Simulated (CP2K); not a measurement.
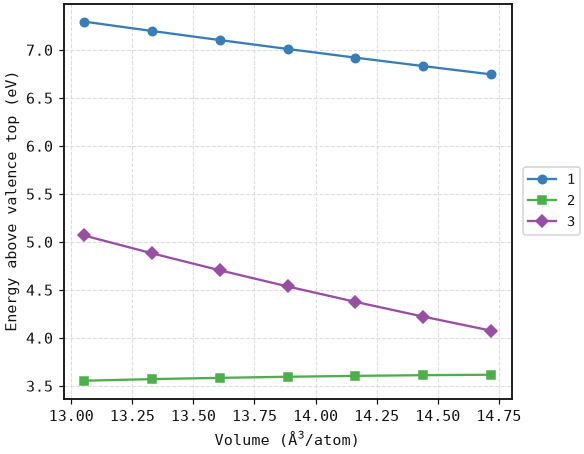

Lowest conduction level at each named k point, counted from the valence-band top at Γ. The curves are numbered.

System: rocksalt CaO, space group Fm-3m (No. 225), 2 atoms in the primitive cell. The cell is scaled uniformly. CP2K 2026.2; LDA, GTH_POTENTIALS Ca GTH-PADE-q10, O GTH-PADE-q6; TZVP-MOLOPT-PBE-GTH basis, no spin polarisation, no spin-orbit coupling, 10×10×10 k mesh.

Which curve belongs to which k point: L, X and Γ?

Answer. 1 is L; 2 is X; 3 is Γ. X rises by 0.07 eV, Γ falls by 1.00 eV and L falls by 0.55 eV.

Which of these conduction levels is lowest, and does that change?

Answer. The lowest is the one at X, over the whole range, so among these points the gap stays indirect.

The basis of atomic orbitals isn't converged, which shifts gaps and empty levels. LDA, GGA and most meta-GGA functionals understate gaps. The cell is a database's computed one.

Cost: 7 timed runs behind this (LDA single point; inputs of 2 atoms) took 25 to 37 s of wall time each (median 33 s), on 2 threads of Arm Neoverse V1. Launch command: `OMP_NUM_THREADS=2 cp2k.psmp -i cao_eos.inp -o cao_eos.out`. The hosts were shared, so the times are rough.
